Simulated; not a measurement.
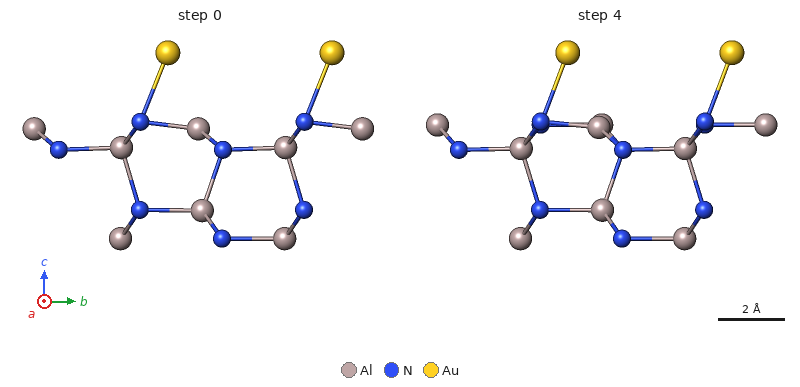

The structure of a slab of composition Al$_{12}$AuN$_{12}$ (cut from the P6_3mc phase) before (left) and after (right) a constrained relaxation, at one scale.

Style: ball-and-stick. Shown: the atoms within 5.0 Å of the atom that moves most (axes of the 1 × 2 repeat of the cell, outlined in the plane, without the vacuum (origin shifted)), along the a axis.

Case: Au at the far end of a hop. The slab is the (1 0 0) face of AlN with Au on it. 12 atoms are held fixed.

All numbers below come from an electronic-structure code, DFT PBE+D3(BJ), scalar-relativistic, plane waves, PAW.

The input:
```yaml
crystal:
  lattice:
    - [6.2188310381, 0.0, 0.0]
    - [0.0, 4.97878456, 0.0]
    - [0.0, 0.0, 25.2832766044]
  atoms:
    - { symbol: Al, position: [0.5, 0.9984424904, 0.3361906027] }
    - { symbol: Al, position: [0.0, 0.9984424904, 0.3361906027] }
    - { symbol: "N", position: [0.5, 0.6165575096, 0.3361906027] }
    - { symbol: "N", position: [0.0, 0.6165575096, 0.3361906027] }
    - { symbol: Al, position: [0.75, 0.4984424904, 0.3716927632] }
    - { symbol: Al, position: [0.25, 0.4984424904, 0.3716927632] }
    - { symbol: "N", position: [0.75, 0.1165575096, 0.3716927632] }
    - { symbol: "N", position: [0.25, 0.1165575096, 0.3716927632] }
    - { symbol: Al, position: [0.75, 0.9984424904, 0.4426970842] }
    - { symbol: Al, position: [0.25, 0.9984424904, 0.4426970842] }
    - { symbol: "N", position: [0.75, 0.6165575096, 0.4426970842] }
    - { symbol: "N", position: [0.25, 0.6165575096, 0.4426970842] }
    - { symbol: Al, position: [0.0, 0.4965493858, 0.4763028423] }
    - { symbol: Al, position: [0.5, 0.4965493858, 0.4763028423] }
    - { symbol: "N", position: [0.0, 0.1161930133, 0.4771841548] }
    - { symbol: "N", position: [0.5, 0.1161930133, 0.4771841548] }
    - { symbol: Al, position: [0.0, 1.0043842864, 0.5518683905] }
    - { symbol: Al, position: [0.5, 1.0043842864, 0.5518683905] }
    - { symbol: "N", position: [0.0, 0.6226538857, 0.5492813063] }
    - { symbol: "N", position: [0.5, 0.6226538857, 0.5492813063] }
    - { symbol: Al, position: [0.25, 0.4727202212, 0.5743980599] }
    - { symbol: Al, position: [0.75, 0.4727202212, 0.5743980599] }
    - { symbol: "N", position: [0.25, 0.1199057879, 0.58287002] }
    - { symbol: "N", position: [0.75, 0.1199057879, 0.58287002] }
    - { symbol: Au, position: [1.2510611259, 0.2869003659, 0.6655830907], spin: 1.0 }
basis:
  ecutwfc: 420
kpoints:
  mp_grid: { grid: [5, 6, 1] }
hamiltonian:
  xc: pbe
  dispersion: d3bj
scf:
  occupations: { method: gaussian, width: 0.05 }
output:
  forces: true
  eigenvalues: true
  populations: true
  write_density: true
  write_potential: true
  elf: true
  volumetric_format: npy
magnetization:
  spin_polarized: true
relax:
  adjacent_minimum: "off"
  f_tol: 0.02
  max_steps: 70
  constraints: [{ sites: [0, 1, 2, 3, 4, 5, 6, 7, 8, 9, 10, 11] }]
efield:
  axis: 3
  dipole_correction: true
  ramp_width: 0.04
```

Launched with:
```bash
dft run input.yaml --threads 4 --pin off --max-ram 10240MiB --backend cpu --events-out ev --progress --plain --runs-dir out
```

> What changed between the two?

Over 3 accepted moves (4 points after the start) the energy falls by 0.201 eV per cell of the calculation. The largest force component goes from 1.6 to 0.018 eV/Å. 1 step only repeated the SCF at the same geometry. The atom that moves furthest is Al21 (0.15 Å at 40° to the normal (+c side)). By element the largest moves are Al 0.15 Å, N 0.09 Å, Au 0.01 Å. The cell stays as it was. Some distances before and after: N23–Au25 2.250 → 2.331 Å, Al21–N23 1.770 → 1.849 Å, Al21–Au25 2.484 → 2.419 Å, N15–Al17 1.969 → 1.944 Å. Bond angles that change, for instance: N19–Al21–N23 116.4° → 110.7°, Al21–N23–Au25 75.3° → 69.6°, Al13–N19–Al21 101.3° → 105.5°. Cost: 4.7 min on 4 threads of Intel(R) Xeon(R) Platinum 8488C (Sapphire Rapids), with other jobs on the host, peak memory 2.7 GiB.

Limits of the set-up: the periodic images lie only 5.0 Å apart, so the values are limited by the cell's size.
